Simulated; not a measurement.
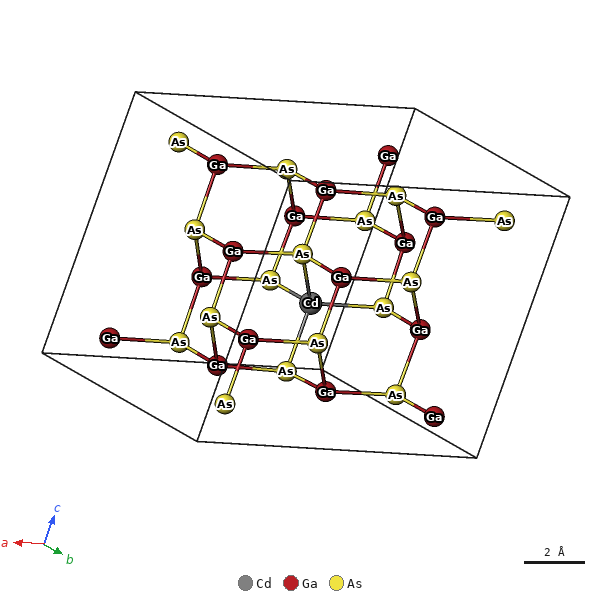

Ball-and-stick representation of a periodic structure, projected from a general direction. Lines trace the edges of the supercell. The host is GaAs, in a cell of 32 sites, and the cell carries a charge of -1.

Q: Which defect is modelled here, and what are its neighbours?

A: Cadmium on a gallium site (a substitutional impurity). It is bonded to four As in a tetrahedral arrangement at about 2.6 Å.

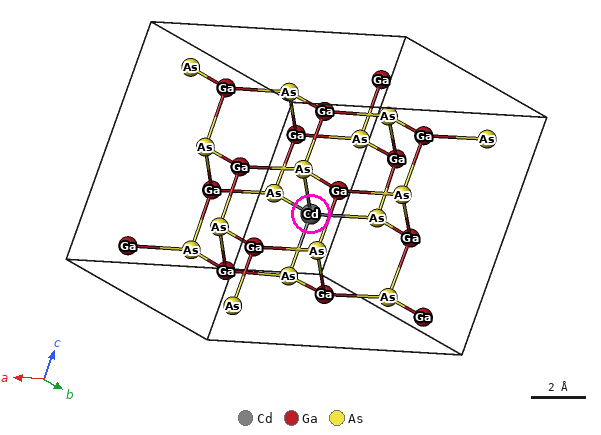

The same cell with a ring at the defect's site.

The atoms were relaxed in the host's cell with the program, DFT PBEsol, scalar-relativistic, plane waves, PAW.

The PBEsol relaxation behind this (32 atoms in its input) took 62 s of wall time on 8 threads of Arm Neoverse N1, with a peak memory of 2.4 GiB. The machine was shared, and the program was a development build.
